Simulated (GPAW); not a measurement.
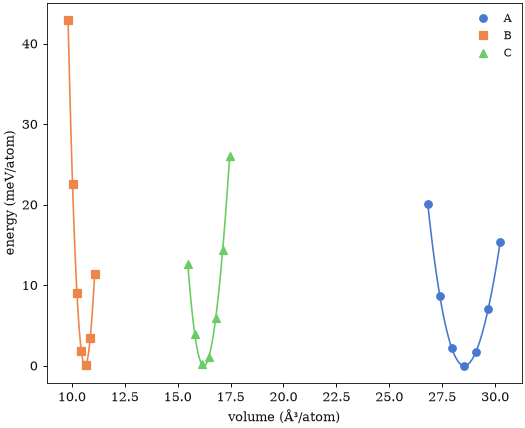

The plot gives the computed energy against volume, with one curve for each compound, for AlN, CdO and InAs (all in space group P6_3mc (No. 186)). The labels are replaced by letters.

Method: PAW DFT in plane waves, on a grid or in atomic orbitals, no spin polarisation; energies at scaled volumes of the given cell, shape and fractions fixed, counted from the fit's minimum, third-order Birch-Murnaghan fit (GPAW 26.7.0). Level: C09-vdW.

- occupations: Fermi–Dirac
- smearing width: 0.05 eV
- potentials: GPAW PAW data sets (gpaw data 1.2.1)

Question: Which letter stands for which compound?

Answer: A: InAs; B: AlN; C: CdO.

Caveats: coarse k mesh (CdO); the atomic fractions, and in a volume scan the shape, are frozen while scaling, which makes layered, chain and framework solids too stiff.

Timing: 3 timed runs behind this (C09-vdW equation of state; inputs of 4 atoms) took 2 to 3.2 min of wall time each, on one thread of Arm Neoverse V1 or Intel Xeon Platinum 8488C (Sapphire Rapids). The hosts were shared with other jobs, which can slow a run.
